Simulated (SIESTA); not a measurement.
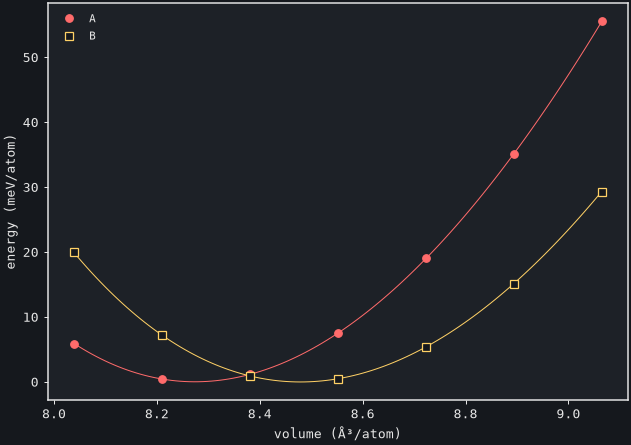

The figure compares two calculations of the energy against volume, each curve from its own zero. The first is for TiB₂, space group P6/mmm (No. 191).

The cell holds 3 atoms.

Calculation (SIESTA 5.4.2): DFT in numerical atomic orbitals with pseudopotentials, no spin polarisation; energies at scaled volumes of the given cell, shape and fractions fixed, counted from the fit's minimum, third-order Birch-Murnaghan fit. Level: LDA.

k mesh 10×10×8; occupations Fermi–Dirac; smearing width 0.05 eV; potentials PseudoDojo 0.4 standard, converted to PSML, two zetas on semicore shells; program settings basis DZP, mesh cutoff 800 Ry.

In the second, the level changes from LDA to PBEsol.

**Which of A and B is the second calculation, and what did the change do?**

B. The equilibrium volume rises from 8.27 to 8.48 Å³/atom (+2.5 %) and the bulk modulus falls from 271 to 258 GPa (−4.8 %).

For both, limits of the calculation: mulliken charges mean little with such far-reaching orbitals; the atomic fractions, and in a volume scan the shape, are frozen while scaling, which makes layered, chain and framework solids too stiff.

V0 and the bulk modulus come from third-order Birch–Murnaghan fits.

Wall times with 3 atoms in the input, where recorded: LDA single point (6 runs), 1.8 to 2.5 min each; PBEsol single point (7 runs), 2.6 to 3.2 min each; LDA equation of state, 15 min; PBEsol equation of state, 20 min. They ran on one thread of Arm Neoverse V2 or Intel Xeon 6975P-C (Granite Rapids). Each time covers all that its run computed. The hosts were shared, so the times are rough.
